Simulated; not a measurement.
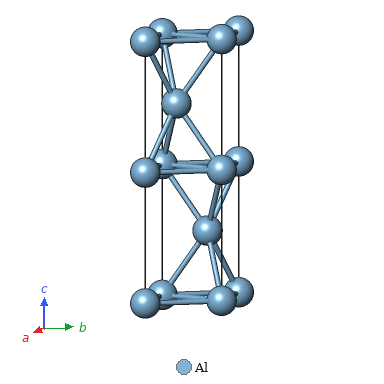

System: Al, space group P6_3/mmc (No. 194). The picture shows the conventional cell.

Structure:
```
Al
1.0
     2.81480    0.00000    0.00000
    -1.40740    2.43770    0.00000
     0.00000    0.00000    9.24180
Al
4
Cartesian
  0.0000 0.0000 0.0000
  0.0000 1.6251 2.3104
  0.0000 0.0000 4.6209
  1.4074 0.8126 6.9314
```

Calculation: elements put in turn on all sites of one element of the given relaxed cell, each crystal relaxed again keeping its symmetry; energy over elements is per atom, over the elements' standard states; plane waves with PAW datasets, Γ-centred k mesh; energies extrapolated to zero smearing. Level: PBE with D3(BJ), no spin polarisation.

- wave cutoff: 420 eV

Predict the formation energies of the crystals made by putting other elements on the sites of Al. The cases: Sb; Tl; In; Mg.

The lowest is In, at 0.0028 eV/atom; the next, Mg, is 0.0040 eV/atom higher. In rising order: In (0.0028), Mg (0.0068), Tl (0.0087), Sb (0.2227), in eV/atom. The volume per atom, in Å³, is 26.1 for Sb, 29.4 for Tl, 26.1 for In and 21.8 for Mg.

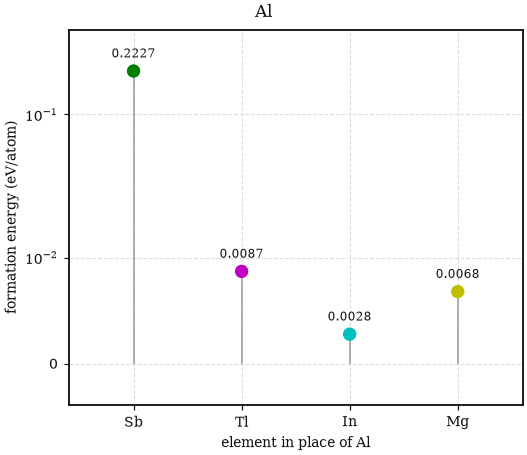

The energy axis is linear near zero and logarithmic beyond.

Time and hardware: 5 timed runs behind this (PBE+D3(BJ) cell relaxation; inputs of 4 atoms) needed 17 to 39 s of wall time each (median 22 s), on one thread of Arm Neoverse V2 or Intel Xeon 6975P-C (Granite Rapids). The hosts were shared with other jobs. The program was a development build.
